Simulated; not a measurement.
System: Si.

Input

```
crystal:
  lattice:
    - [0.0, 2.72185119, 2.72185119]
    - [2.72185119, 0.0, 2.72185119]
    - [2.72185119, 2.72185119, 0.0]
  atoms:
    - { symbol: Si, position: [0.75, 0.75, 0.75] }
    - { symbol: Si, position: [0.5, 0.5, 0.5] }
basis:
  ecutwfc: 420
kpoints:
  mp_grid: { grid: [8, 8, 8] }
hamiltonian:
  xc: pbe
scf:
  occupations: { method: gaussian, width: 0.02 }
output:
  forces: true
  stress: true
  eigenvalues: true
  write_density: true
  write_potential: true
  elf: true
  volumetric_format: npy
relax:
  adjacent_minimum: "off"
  f_tol: 0.005
  max_steps: 80
  cell: { stress_tol: 0.05 }
```

Launched as:

```sh
dft run input.yaml --threads 8 --pin off --max-ram 20480MiB --backend cpu --events-out ev --progress --plain --runs-dir out
```

Below, planes, directions and counts refer to the conventional cell (a = 5.47 Å, b = 5.47 Å, c = 5.47 Å, α = 90.00°, β = 90.00°, γ = 90.00°).

The fields are those of the relaxed geometry.

Space group Fd-3m; a cell that goes back to a database of computed crystals (as listed there, or changed since), not necessarily the ambient phase.

Computed with DFT PBE, scalar-relativistic, plane waves, PAW.

Q: What will maps of the valence pseudo-density and electron localisation function show?

A: Si–Si (2.37 Å): ρ is about 0.56 e/Å³ halfway; the ELF peaks at about 0.95 between the atoms, as expected for a covalent bond.

Q: Metal or insulator at this level of theory?

A: It is gapped, with a Kohn–Sham gap of 0.65 eV on the k-point mesh, an upper bound to the gap of this method.

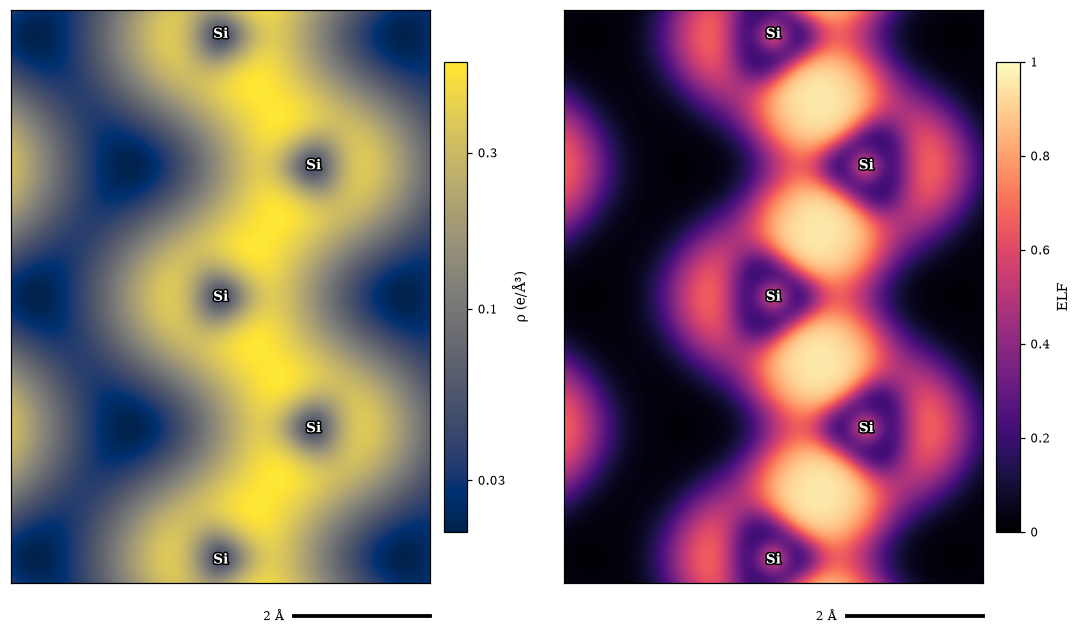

Computed valence pseudo-density and electron localisation function on the (110) plane of the conventional cell, in this order. 

In a PAW calculation such maps are meaningful between the atoms, not at the nuclei.

Cost: the PBE cell relaxation behind this (2 atoms in its input) took 1.2 s (wall time) on 8 threads of Intel Xeon Platinum 8375C (Ice Lake), with a peak memory of 0.34 GiB. The host was shared with other jobs. The program was a development build.
